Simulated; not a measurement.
Read the following structure.

```cif
data_structure
_symmetry_space_group_name_H-M 'P 1'
_symmetry_Int_Tables_number 1
_cell_length_a 8.1520
_cell_length_b 8.1520
_cell_length_c 8.1520
_cell_angle_alpha 90.000
_cell_angle_beta 90.000
_cell_angle_gamma 90.000
_cell_volume 541.74
loop_
_atom_site_label
_atom_site_type_symbol
_atom_site_fract_x
_atom_site_fract_y
_atom_site_fract_z
_atom_site_occupancy
K1 K 0.25000 0.75000 0.75000 1
K2 K 0.25000 0.25000 0.75000 1
Te1 Te 0.00000 0.00000 0.00000 1
K3 K 0.25000 0.25000 0.25000 1
K4 K 0.25000 0.75000 0.25000 1
Te2 Te 0.00000 0.50000 0.50000 1
K5 K 0.75000 0.75000 0.25000 1
K6 K 0.75000 0.25000 0.25000 1
Te3 Te 0.50000 0.00000 0.50000 1
K7 K 0.75000 0.25000 0.75000 1
K8 K 0.75000 0.75000 0.75000 1
Te4 Te 0.50000 0.50000 0.00000 1
```

> Work out the structure from the coordinates.

Chemical formula K₂Te. The atoms follow space group Fm-3m (No. 225); the Bravais lattice is face-centred cubic. The prototype is antifluorite. Content of the cell: 8 K, 4 Te (Z = 4). The polyhedra are KTe4 tetrahedra; they share corners and edges. The coordination shell of K holds four Te in a tetrahedral arrangement at 3.53 Å. Each Te atom is coordinated by eight K in a cubic arrangement at 3.53 Å. The bonds build a three-dimensional framework.

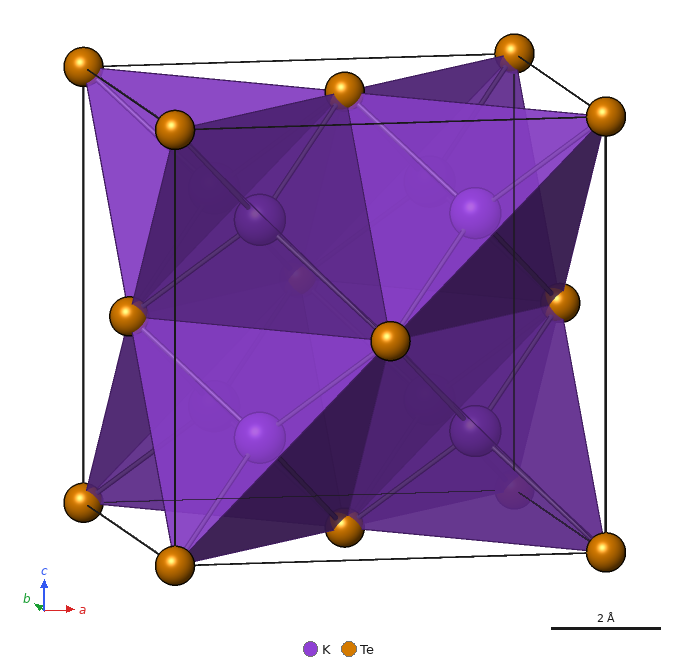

Drawn in the polyhedral manner and seen slightly off an axis. The edges of the conventional unit cell are marked.

Its origin is a structure as deposited in the Crystallography Open Database. Earlier steps of the study may have refined or changed the cell and positions. The program was used for an electronic-structure calculation on it.

The r2SCAN single point behind this (3 atoms in its input) took 7.1 s on one thread (processor not recorded). The program was a development build.
